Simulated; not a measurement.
# What a change does: single-point calculation on Co

System: Co (2 atoms in the cell).
Method of the first run: DFT r2SCAN, scalar-relativistic, plane waves, PAW, spin-polarised.

The structure derives from a Materials Project entry. Text and figures count atoms from 1; the logs count them from 0 in places.

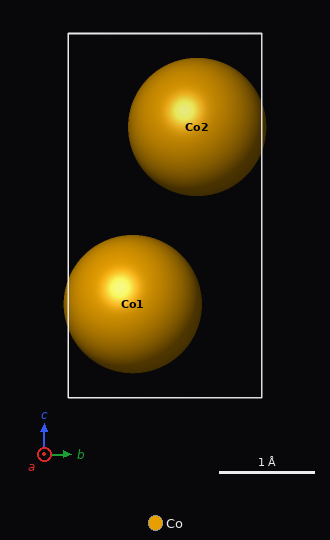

Figure 1. The structure as given in the input (spheres-only view of the cell of the calculation, along the a axis; atoms are numbered from 1 in the order of the input). An atom can appear more than once, as a periodic image.

## The input, the first run
```yaml
crystal:
  lattice:
    - [2.3493575999, 0.0, 0.0]
    - [-1.1746787999, 2.0346033641, 0.0]
    - [0.0, 0.0, 3.8328974381]
  atoms:
    - { symbol: Co, position: [0.6666666667, 0.3333333333, 0.256733648], spin: 2.1 }
    - { symbol: Co, position: [0.3333333333, 0.6666666667, 0.743266352], spin: 2.1 }
basis:
  ecutwfc: 500
kpoints:
  mp_grid: { grid: [30, 30, 16] }
hamiltonian:
  xc: r2scan
scf:
  occupations: { method: gaussian, width: 0.15 }
output:
  forces: true
  stress: true
  eigenvalues: true
  populations: true
magnetization:
  spin_polarized: true
```

Command:
```bash
dft run input.yaml --threads 2 --pin off --max-ram 5120MiB --backend cpu --events-out ev --progress --plain --runs-dir out
```

Hardware: 2 threads of AMD EPYC (Zen 5), 32 GiB of memory available, shared host.

## Output, shortened to warnings, some set-up lines, iterations and results (the first run)
```
Basis set: ecut = 500 eV, 463 PW (Γ), exchange–correlation on 72×72×120 points (64 copies of the dense FFT grid, shifted against one another)
Symmetry: 12 space group operations
k-points: 1344 of 14400
Initial density: superposition of atomic densities (chi_scale 0.1, normalization cell)
[...]
SCF iter   1: F=—  HF=-10261.029569 eV  |F-HF|=—  |Δ(HF+E_count)|=         —  Δρ=1.12e-1 (↑5.59e-2 ↓1.12e-1)  dr2=2.92e0  dr2_τ=2.30e-2  dr2_m=1.70e-1  M=3.702 μB ∫|m|=3.896 …
SCF iter   2: F=—  HF=-10260.549766 eV  |F-HF|=—  |Δ(HF+E_count)|=   4.80e-1  Δρ=2.94e-2 (↑1.34e-2 ↓2.94e-2)  dr2=2.23e-1  dr2_τ=2.69e-2  dr2_m=2.09e-2  M=3.601 μB ∫|m|=4.011 …
SCF iter   3: F=—  HF=-10261.496604 eV  |F-HF|=—  |Δ(HF+E_count)|=         —  Δρ=1.81e-2 (↑8.63e-3 ↓1.81e-2)  dr2=1.94e-2  dr2_τ=1.44e-3  dr2_m=1.56e-2  M=3.446 μB ∫|m|=3.954 …
SCF iter   4: F=—  HF=-10261.983152 eV  |F-HF|=—  |Δ(HF+E_count)|=   4.87e-1  Δρ=1.20e-2 (↑6.85e-3 ↓1.20e-2)  dr2=1.89e-2  dr2_τ=7.34e-4  dr2_m=1.68e-3  M=3.403 μB ∫|m|=3.923 …
SCF iter   5: F=—  HF=-10262.283008 eV  |F-HF|=—  |Δ(HF+E_count)|=   3.00e-1  Δρ=9.45e-3 (↑5.17e-3 ↓9.45e-3)  dr2=1.47e-2  dr2_τ=4.57e-4  dr2_m=9.44e-4  M=3.374 μB ∫|m|=3.898 …
[... 5 lines ...]
SCF iter  11: F=—  HF=-10262.667181 eV  |F-HF|=—  |Δ(HF+E_count)|=   6.28e-5  Δρ=2.14e-5 (↑2.14e-5 ↓1.16e-5)  dr2=2.88e-8  dr2_τ=1.56e-9  dr2_m=2.80e-8  M=3.281 μB ∫|m|=3.788 …
SCF iter  12: F=—  HF=-10262.667185 eV  |F-HF|=—  |Δ(HF+E_count)|=   3.57e-6  Δρ=1.53e-5 (↑9.28e-6 ↓1.53e-5)  dr2=1.06e-8  dr2_τ=9.31e-10  dr2_m=1.77e-8  M=3.280 μB …
SCF iter  13: F=—  HF=-10262.667185 eV  |F-HF|=—  |Δ(HF+E_count)|=   7.57e-7  Δρ=6.17e-6 (↑6.17e-6 ↓4.62e-6)  dr2=1.14e-8  dr2_τ=1.16e-10  dr2_m=1.40e-10  M=3.280 μB …
SCF iter  14: F=-10262.667185 eV  HF=-10262.667185 eV  |F-HF|=3.19e-9  |Δ(HF+E_count)|=   1.55e-7  Δρ=2.19e-6 (↑2.19e-6 ↓9.66e-7)  dr2=9.36e-10  dr2_τ=3.35e-12  …
SCF 1 converged in 14 iterations: F = -10262.667185 eV  dr2 = 9.36e-10
this state was not tested for a lower state beside it, because the mixer in use, unlike msr1, does not test its closes by its own steps (another_mixer; see scf.mixing.algorithm and scf.lower_state_search)
SCF converged after 14 iterations
Magnetization: 3.2800 μB (18.6400 up, 15.3600 down)
Absolute magnetization: 3.7919 μB (∫|ρ↑−ρ↓|, with the PAW one-centre terms)
Spin contamination: 0.0982 ħ² per cell (⟨S²⟩ above its minimum at these occupations)
Per-site moments (μB) at R_I (Å): [(1.7577224582822217, 0.9512054842277905), (1.7577224582822206, 0.9512054842277905)]
Free energy (F): -10262.667185 eV
Harris-Foulkes:  -10262.667185 eV  (|F-HF|=3.19e-9)
Internal energy: -10262.652554 eV  (E = F + TS)
E sigma→0 (E₀):  -10262.659869 eV
Entropy (-TS):   -0.014632 eV (-7.316 meV/atom)
Fermi energy:    22.852616 eV
--- Per-component energies (eV) ---
  E_band       = -406.539163
  E_kinetic    = 920.340148
  E_local      = -5187.486163  (includes V_loc(G=0)·N_el)
  E_nonlocal   = 914.024353
  E_hartree    = 2201.637662
  E_xc         = -319.349983
  E_vxc        = -466.038482  (∫ρ·V_xc dr)
  E_paw        = -3050.478481  (= ΣΔE_a)
  E_vpaw       = -1020.518142  (= ΣTr[D̂ρ^β])
  E_aug_tail   = 0.000066  (compensation charges beyond the density's cutoff)
  E_vtau       = 29.866641  (kinetic-family band-sum trace: ∫τ·v_τ [+ j·A + Jᵃ·Aᵃ] dr)
  E_ewald      = -5740.749743
  E_core_change = -0.590412  (= ΣΔE_core)
  E_smearing   = -0.014632  (= −TS)
  E_closure    = 0.000000  (closes the sum)
  Σ components = -10262.667185   (vs F -10262.667185, Δ=0.00e0)
--- Forces (eV/Å), atoms counted from 1 ---
  atom   1  Co     0.00000000     0.00000000    -0.57520360
  atom   2  Co    -0.00000000    -0.00000000     0.57520360
  max |Σ_I F_I| component: 1.11e-16 eV/Å
--- Stress (GPa, compression-positive) ---
       50.015350       0.000000      -0.000000
        0.000000      50.015350      -0.000000
       -0.000000      -0.000000      47.157348
  P = ⅓ Tr σ = 49.0627 GPa (490.627 kbar)
--- Löwdin populations: 2 sites ---
  site symbol       q [e]    m [muB]
     0     Co     16.7801     1.7292
     1     Co     16.7801     1.7292
  spilling = 0.012934 (of n_electrons = 34.000000)
```

The second run used a changed input.

## The two runs side by side

| quantity | the first run | the second run |
| --- | --- | --- |
| outcome | converged | converged |
| free energy per atom (eV) | −5131.3336 | −5131.4294 |
| energy per atom, smearing taken to zero (eV) | −5131.3299 | −5131.4254 |
| gap on the mesh (eV) | 0.00 | 0.00 |
| net moment of the cell (μB) | 3.28 | 3.50 |
| absolute moment of the cell (μB) | 3.79 | 4.03 |
| pressure (GPa) | 49.06 | 17.52 |
| volume per atom (Å³) | 9.16 | 10.12 |
| largest force (eV/Å) | 0.575 | 0.148 |
| SCF iterations | 14 | 16 |
| irreducible k-points | 1344 | 1344 |
| plane waves at Γ | 463 | 513 |
| wall time (shared host) | 42 s | 48 s |

What was changed in the input?

The change (lines with − go, lines with + come):
```diff
-    - [0.0, 0.0, 3.8328974381]
+    - [0.0, 0.0, 4.2363603263]
```

With the same functional and potentials, the second run lies 95.8 meV per atom lower. The net moment of the cell goes from 3.28 to 3.50 μB. The pressure goes from 49.06 to 17.52 GPa. The largest force goes from 0.575 to 0.148 eV/Å. The volume per atom goes from 9.16 to 10.12 Å³. The SCF takes 16 iterations against 14. The plane waves at Γ go from 463 to 513.

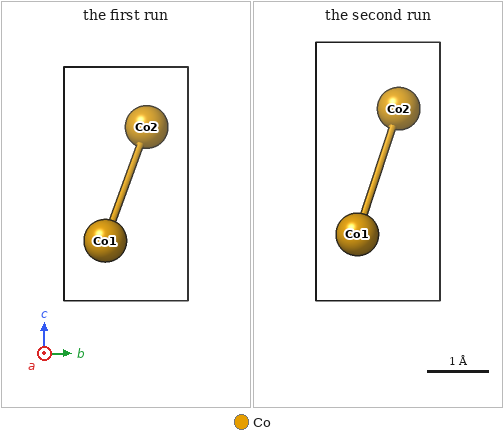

Figure 2. The two input geometries at one scale (ball-and-stick view of the cell of the calculation, along the a axis). The atoms keep their places relative to the cell (all moves are under 0.005 Å). Cell: a = b stay at 2.349 Å, c 3.833 → 4.236 Å (+10.5 %). Volume +10.5 %. Among the contacts that change: Co1–Co2 2.390 → 2.563 Å.

## Output, shortened to warnings, some set-up lines, iterations and results (the second run)
```
Basis set: ecut = 500 eV, 513 PW (Γ), exchange–correlation on 72×72×128 points (64 copies of the dense FFT grid, shifted against one another)
Symmetry: 12 space group operations
k-points: 1344 of 14400
Initial density: superposition of atomic densities (chi_scale 0.1, normalization cell)
[...]
SCF iter   1: F=—  HF=-10261.731365 eV  |F-HF|=—  |Δ(HF+E_count)|=         —  Δρ=1.10e-1 (↑3.38e-2 ↓1.10e-1)  dr2=2.38e0  dr2_τ=1.85e-2  dr2_m=3.01e-1  M=3.884 μB ∫|m|=4.085 …
SCF iter   2: F=—  HF=-10261.270346 eV  |F-HF|=—  |Δ(HF+E_count)|=   4.61e-1  Δρ=2.63e-2 (↑1.17e-2 ↓2.63e-2)  dr2=1.86e-1  dr2_τ=2.10e-2  dr2_m=2.19e-2  M=3.781 μB ∫|m|=4.208 …
SCF iter   3: F=—  HF=-10261.943075 eV  |F-HF|=—  |Δ(HF+E_count)|=         —  Δρ=1.40e-2 (↑7.64e-3 ↓1.40e-2)  dr2=2.25e-2  dr2_τ=1.08e-3  dr2_m=6.31e-3  M=3.659 μB ∫|m|=4.193 …
SCF iter   4: F=—  HF=-10262.319455 eV  |F-HF|=—  |Δ(HF+E_count)|=   3.76e-1  Δρ=1.06e-2 (↑6.15e-3 ↓1.06e-2)  dr2=1.82e-2  dr2_τ=6.10e-4  dr2_m=1.55e-3  M=3.616 μB ∫|m|=4.164 …
SCF iter   5: F=—  HF=-10262.579243 eV  |F-HF|=—  |Δ(HF+E_count)|=   2.60e-1  Δρ=8.10e-3 (↑4.31e-3 ↓8.10e-3)  dr2=1.28e-2  dr2_τ=3.37e-4  dr2_m=8.74e-4  M=3.582 μB ∫|m|=4.136 …
[... 7 lines ...]
SCF iter  13: F=—  HF=-10262.858853 eV  |F-HF|=—  |Δ(HF+E_count)|=   1.89e-5  Δρ=2.30e-5 (↑1.90e-5 ↓2.30e-5)  dr2=4.10e-8  dr2_τ=4.47e-9  dr2_m=2.38e-8  M=3.495 μB ∫|m|=4.030 …
SCF iter  14: F=—  HF=-10262.858854 eV  |F-HF|=—  |Δ(HF+E_count)|=   1.07e-6  Δρ=1.17e-5 (↑1.17e-5 ↓1.17e-5)  dr2=2.08e-8  dr2_τ=2.11e-9  dr2_m=2.49e-9  M=3.495 μB ∫|m|=4.030 …
SCF iter  15: F=—  HF=-10262.858854 eV  |F-HF|=—  |Δ(HF+E_count)|=   3.35e-7  Δρ=4.26e-6 (↑2.76e-6 ↓4.26e-6)  dr2=1.34e-9  dr2_τ=6.91e-11  dr2_m=3.63e-10  M=3.495 μB …
SCF iter  16: F=-10262.858854 eV  HF=-10262.858854 eV  |F-HF|=3.53e-9  |Δ(HF+E_count)|=   3.20e-8  Δρ=5.71e-6 (↑2.87e-6 ↓5.71e-6)  dr2=8.48e-9  dr2_τ=1.78e-11  dr2_m=5.04e-10 …
SCF 1 converged in 16 iterations: F = -10262.858854 eV  dr2 = 8.48e-9
this state was not tested for a lower state beside it, because the mixer in use, unlike msr1, does not test its closes by its own steps (another_mixer; see scf.mixing.algorithm and scf.lower_state_search)
SCF converged after 16 iterations
Magnetization: 3.4953 μB (18.7477 up, 15.2523 down)
Absolute magnetization: 4.0341 μB (∫|ρ↑−ρ↓|, with the PAW one-centre terms)
Spin contamination: 0.1138 ħ² per cell (⟨S²⟩ above its minimum at these occupations)
Per-site moments (μB) at R_I (Å): [(1.8719590838078166, 0.9691100099617419), (1.8719590838078162, 0.9691100099617419)]
Free energy (F): -10262.858854 eV
Harris-Foulkes:  -10262.858854 eV  (|F-HF|=3.53e-9)
Internal energy: -10262.842739 eV  (E = F + TS)
E sigma→0 (E₀):  -10262.850797 eV
Entropy (-TS):   -0.016115 eV (-8.058 meV/atom)
Fermi energy:    20.471676 eV
--- Per-component energies (eV) ---
  E_band       = -487.295537
  E_kinetic    = 913.130055
  E_local      = -5494.855932  (includes V_loc(G=0)·N_el)
  E_nonlocal   = 913.025975
  E_hartree    = 2315.660002
  E_xc         = -316.986166
  E_vxc        = -462.445470  (∫ρ·V_xc dr)
  E_paw        = -3048.798490  (= ΣΔE_a)
  E_vpaw       = -1017.069530  (= ΣTr[D̂ρ^β])
  E_aug_tail   = 0.000066  (compensation charges beyond the density's cutoff)
  E_vtau       = 29.608097  (kinetic-family band-sum trace: ∫τ·v_τ [+ j·A + Jᵃ·Aᵃ] dr)
  E_ewald      = -5543.427835
  E_core_change = -0.590412  (= ΣΔE_core)
  E_smearing   = -0.016115  (= −TS)
  E_closure    = 0.000000  (closes the sum)
  Σ components = -10262.858854   (vs F -10262.858854, Δ=0.00e0)
--- Forces (eV/Å), atoms counted from 1 ---
  atom   1  Co     0.00000000     0.00000000    -0.14819434
  atom   2  Co    -0.00000000     0.00000000     0.14819434
  max |Σ_I F_I| component: 5.55e-17 eV/Å
--- Stress (GPa, compression-positive) ---
       30.578558       0.000000      -0.000000
        0.000000      30.578558      -0.000000
       -0.000000      -0.000000      -8.597321
  P = ⅓ Tr σ = 17.5199 GPa (175.199 kbar)
--- Löwdin populations: 2 sites ---
  site symbol       q [e]    m [muB]
     0     Co     16.7657     1.8443
     1     Co     16.7657     1.8443
  spilling = 0.013785 (of n_electrons = 34.000000)
```

For both runs: The electronic state found may not be the lowest one. Warnings: the state was not tested for a lower one. For the first run: The cell is under a pressure of 49 GPa at this level, so it is not at its equilibrium volume.
